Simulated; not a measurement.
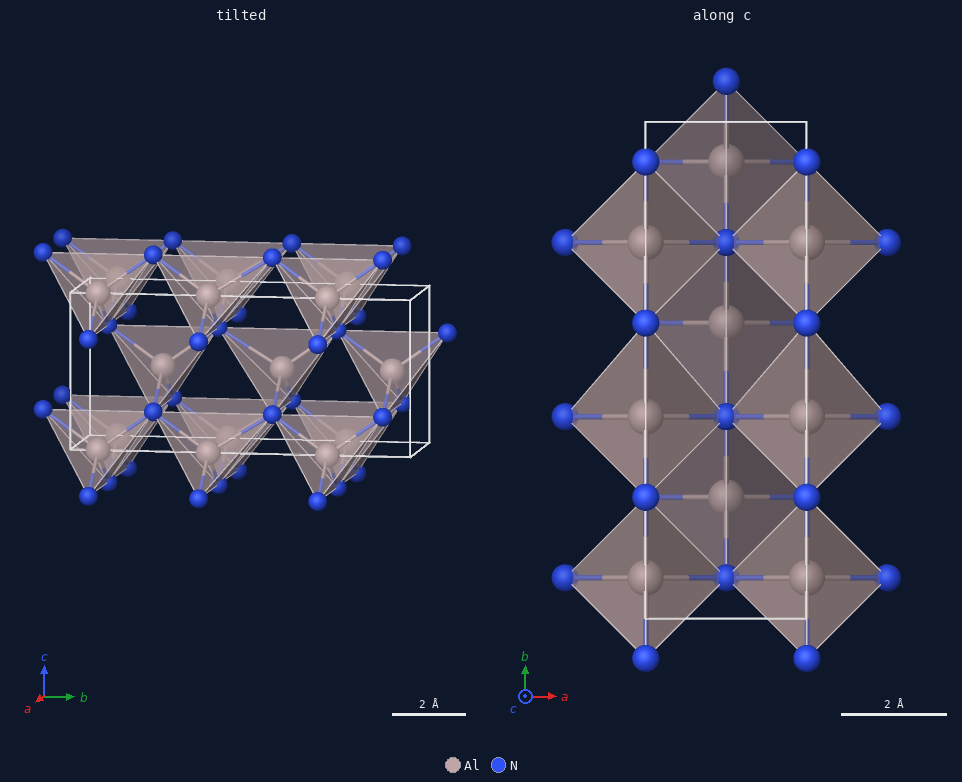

Crystal structure, polyhedral style, seen slightly off an axis and along the c axis. Lines trace the edges of the conventional unit cell. Some atoms of the next cells are drawn as well.

AlN, space group Pmn2_1 (No. 31), a = 3.09 Å, b = 9.52 Å, c = 4.37 Å, α = 90.00°, β = 90.00°, γ = 90.00°.

Level of theory and settings: unnamed code, DFT r2SCAN, scalar-relativistic, plane waves, PAW, a kinetic-energy cutoff of 500 eV, k-points about 0.29 Å⁻¹ apart, Gaussian smearing of 0.05 eV, no spin polarisation.

What is the band gap, if any?

An insulator at this level, with a gap of 3.75 eV on the k-mesh (the true edges may lie between mesh points, so the gap can be somewhat smaller).

What pressure does the calculation give for this cell?

The computed pressure is -4.0 GPa (stretched: it would shrink). The stress isn't hydrostatic: its largest component is 4.6 GPa in size.

Origin of the cell: a structure listed in the Materials Project. The crystal was then opened or pressed together across a cut. It went into a calculation with the program.

At this level of theory the run's own cell isn't at rest (stretched, at -4 GPa and forces up to 1.3 eV/Å), so its distances can differ from those at equilibrium, the more so the softer the solid.

Time and hardware: the r2SCAN single point behind this (12 atoms in its input) took 16 s on 2 threads of Intel Xeon Platinum 8259CL (Skylake/Cascade Lake), with a peak memory of 0.6 GiB. Launch command: `dft run input.yaml --threads 2 --pin off --max-ram 5120MiB --backend cpu --events-out ev --progress --plain --runs-dir out`. The host was shared, and the program was a development build.
